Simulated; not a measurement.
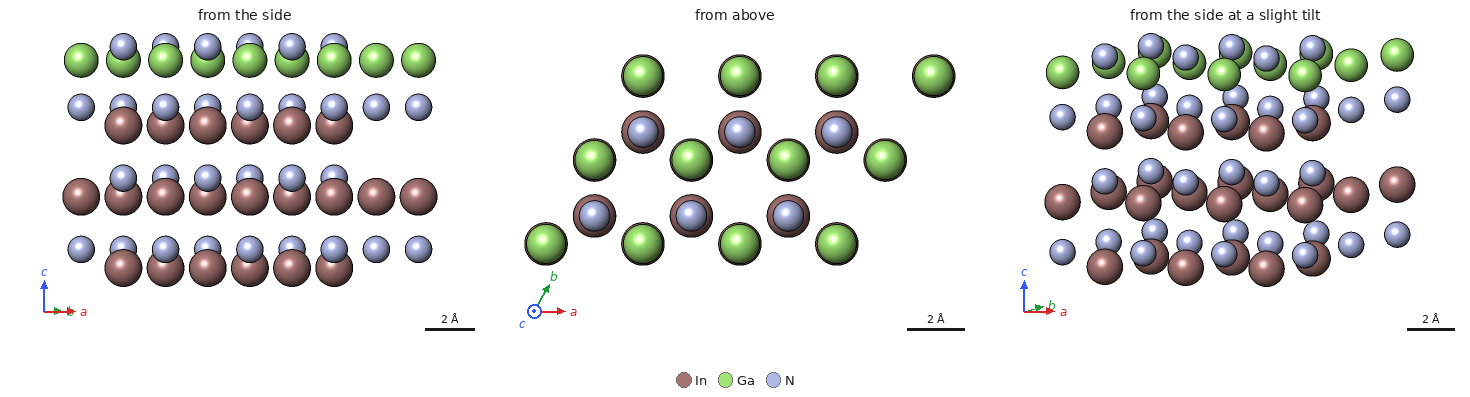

A spheres-only picture of a periodic slab, seen from the side, from above and from the side at a slight tilt. The surface normal points up in side views; the vacuum is left out. 3×2 cells are drawn in the plane, with atoms at the edges repeated.

The cell holds 3 In, 1 Ga, 4 N.

**Which elements lie outermost on each side?**

The top face ends in N, the bottom face in In. The faces differ, so the slab can carry a dipole.

**Estimate the thickness.**

About 9 Å from the lowest to the highest atom.

Provenance: a structure listed in the Materials Project. The crystal was then opened or pressed together across a cut. The program was used for an electronic-structure calculation on it.

At this level of theory the run's own cell isn't at rest (forces up to 2.0 eV/Å), so its distances can differ from those at equilibrium, the more so the softer the solid.

Time and hardware: the r2SCAN single point behind this (8 atoms in its input) needed 25 s on 2 threads of Intel Xeon 6975P-C (Granite Rapids), with a peak memory of 0.95 GiB. The host was shared with other jobs. The program was a development build.
